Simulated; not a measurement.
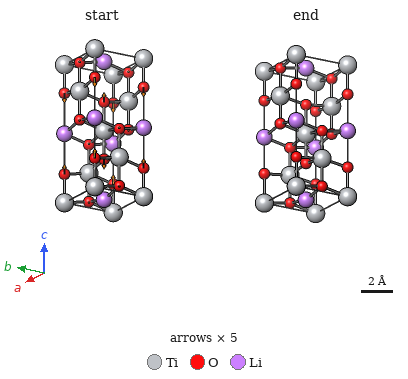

The structure of crystalline LiTi2O4 (set up in I-4m2) (coarse preliminary run) before (left) and after (right) a relaxation, at one scale. The orange arrows give the displacements (the part carried along by the change of the cell is left out), 5 times their true length.

Style: ball-and-stick. Shown: the conventional cell (2 times the calculation's cell), from a free direction. Lengths and directions refer to the drawn axes.

Case: 1 Li put on empty site 1 of 1 host cells, relaxed.

All numbers below come from DFT PBE+U+D3(BJ), scalar-relativistic, plane waves, PAW. Settings: plane-wave cutoff 420 eV; k-point mesh 8 × 8 × 8; occupations gaussian; smearing width 0.1 eV; U Ti 4.0 eV; collinear spin; cell and atoms relaxed; force threshold 0.0325 eV/Å; at most 70 steps.

Question: Describe what moved and what it gained.

Answer: After 6 accepted moves (8 points after the start) the energy has fallen by 69.2 meV per atom. Largest force component: 0.94 eV/Å at the start, 0.012 eV/Å at the end. Pressure: 16.02 GPa at the start and 0.19 GPa at the end. At 2 points the geometry stayed and the basis and grid were re-selected for the new cell (energy shift of 5.3 meV per atom at most each time). The largest moves relative to the cell, 0.15 Å, are those of O atoms. Ti and Li stay in place. Cell: a = b 3.804 → 4.002 Å (+5.2 %), c 9.668 → 9.226 Å (−4.6 %). Volume +5.6 %. Some distances before and after: Li–Ti 2.690 → 2.830 Å, Li–O 1.948 → 2.034 Å, O–Ti 1.948 → 2.034 Å, O–Ti 1.997 → 1.940 Å. Bond angles that change, for instance: O–Ti–O 155.1° → 165.6°, Ti–O–Ti 155.1° → 165.6°, O–Ti–O 102.4° → 97.2°. The space group stays I-4m2 (No. 119). Cost: 3.5 min on 2 threads of Arm Neoverse V1 (shared host), peak memory 0.64 GiB.
